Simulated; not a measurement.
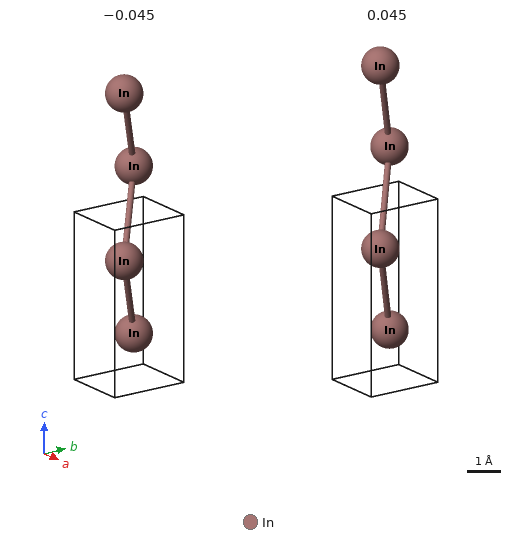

Solid In (set up in P6_3/mmc), under uniaxial strain along c (a, b relaxed, atoms fixed by symmetry), with energies (extrapolated to zero smearing) counted from the relaxed crystal, which is the row at zero. The picture shows the first and the last member. The picture is a ball-and-stick view of the cell of the calculation, repeated 1 × 1 × 2 with one cell outlined, seen slightly off an axis.

Computed with an electronic-structure code: DFT PBE+D3(BJ), scalar-relativistic, plane waves, PAW. Settings: plane-wave cutoff 420 eV; k-point mesh 15 × 15 × 8; occupations gaussian; smearing width 0.1 eV; no spin polarisation; force threshold 0.008 eV/Å.

```json
{"strain": "−0.045", "energy (meV/atom)": "4.05", "a (Å)": "3.409", "c (Å)": "5.222"}
{"strain": "−0.03", "energy (meV/atom)": "2.36", "a (Å)": "3.371", "c (Å)": "5.304"}
{"strain": "−0.015", "energy (meV/atom)": "?", "a (Å)": "?", "c (Å)": "?"}
{"strain": "0.0", "energy (meV/atom)": "0.00", "a (Å)": "3.329", "c (Å)": "5.468"}
{"strain": "0.015", "energy (meV/atom)": "1.28", "a (Å)": "3.316", "c (Å)": "5.550"}
{"strain": "0.03", "energy (meV/atom)": "4.32", "a (Å)": "3.298", "c (Å)": "5.632"}
{"strain": "0.045", "energy (meV/atom)": "7.28", "a (Å)": "3.282", "c (Å)": "5.714"}
```

**Estimate the missing row from the others, and compare with the calculation.**

A parabola through three neighbouring rows (−0.045, −0.03, 0.0) gives, with Lagrange weights, (−0.3333)(4.05) + (1.0000)(2.36) + (0.3333)(0.00) = 1.01 meV/atom. The calculation gives 0.41 meV/atom (a = 3.351 Å, c = 5.386 Å). The estimate is 0.60 meV/atom too high. The miss is large: three rows don't fix the curve here, or the series isn't smooth. From the first member to the last: In–In 3.270 → 3.428 Å, In–In 3.409 → 3.282 Å.

The whole series:

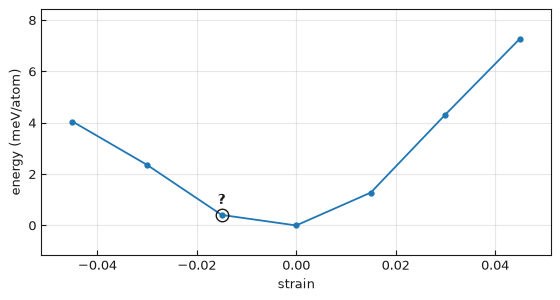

Wall times with 2 atoms in the input, where recorded: PBE+D3(BJ) single point, 10 s; PBE+D3(BJ) cell relaxation (6 runs), 59 s to 1.9 min each. They ran on one thread (processor not recorded). Launch command: `dft run input.yaml --threads 1 --pin off --max-ram 1331MiB --backend cpu --events-out ev --progress --plain --runs-dir out`. The times give a sense of scale, and aren't a controlled comparison. The program was a development build.
